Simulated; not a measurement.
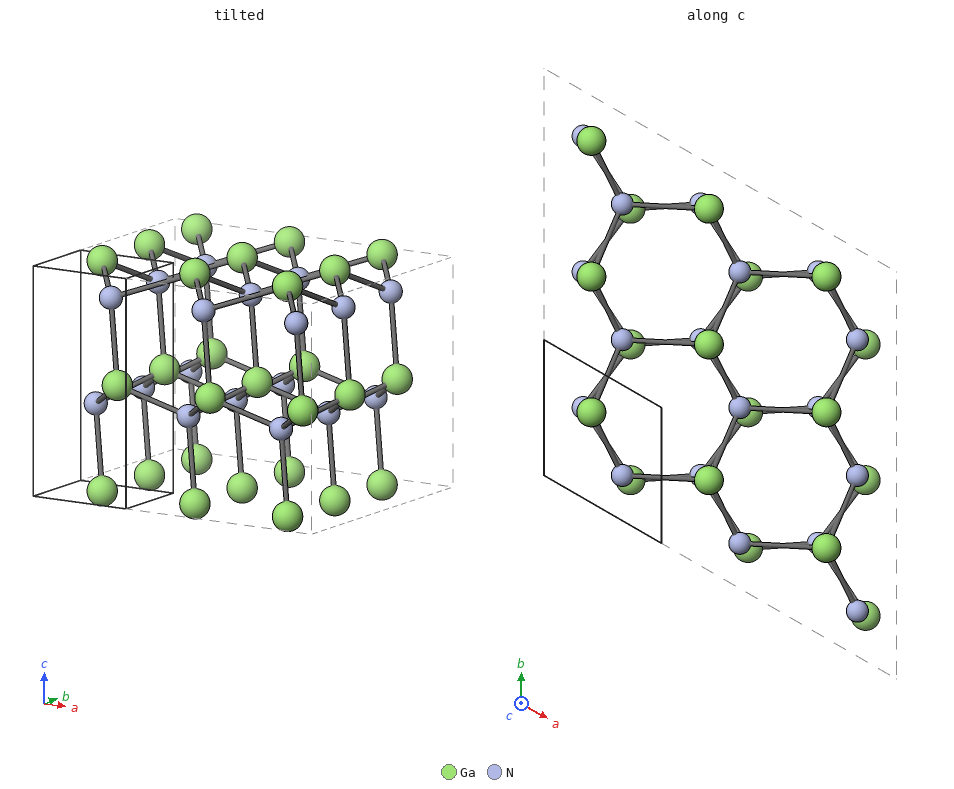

This ball-and-stick model is shown slightly off an axis and along the c axis. A block of 3×3×1 cells is shown, with one simulation cell in solid outline.

The run was set up as follows:
```yaml
crystal:
  lattice:
    - [3.2184289164, 0.0, 0.0]
    - [-1.6092144582, 2.7872412019, 0.0]
    - [0.0, 0.0, 5.2430304702]
  atoms:
    - { symbol: Ga, position: [0.4032432198, 0.6666666667, 0.9991316875] }
    - { symbol: Ga, position: [0.7365765531, 0.3333333333, 0.4991316875] }
    - { symbol: "N", position: [0.3333333333, 0.6666666667, 0.3758683125] }
    - { symbol: "N", position: [0.6666666667, 0.3333333333, 0.8758683125] }
basis:
  ecutwfc: 420
kpoints:
  mp_grid: { grid: [12, 12, 6] }
hamiltonian:
  xc: pbe
scf:
  occupations: { method: gaussian, width: 0.05 }
output:
  forces: true
  stress: true
  eigenvalues: true
```
Run as:
```sh
dft run input.yaml --threads 1 --pin off --max-ram 2560MiB --backend cpu --events-out ev --progress --plain --runs-dir out
```

Electronic-structure method: unnamed code, DFT PBE, scalar-relativistic, plane waves, PAW. Parameters: a cutoff energy of 420 eV, the zone sampled with 12×12×6 points, Gaussian smearing of 0.05 eV, no spin polarisation.

Is it conducting or gapped at this level?

A semiconductor at this level, with a gap of 1.46 eV on the k-mesh (the true edges may lie between mesh points, so the gap can be somewhat smaller).

How far is the cell from zero pressure?

The computed pressure is 4.9 GPa (compressed: it would expand). The stress isn't hydrostatic: its largest component is 9.8 GPa in size.

The structure comes from a structure as deposited in the Crystallography Open Database. The cell was then strained or its atoms displaced on purpose. An electronic-structure calculation with the program was run on it.

At this level of theory the cell isn't at rest (compressed, at 5 GPa and force components up to 2.9 eV/Å), so its distances can differ from those at equilibrium, the more so the softer the solid.

Time and hardware: the PBE single point behind this (4 atoms in its input) took 10 s of wall time on one thread of Intel Xeon 6975P-C (Granite Rapids), with a peak memory of 0.56 GiB. The host was shared, so the time is rough. The program was a development build.
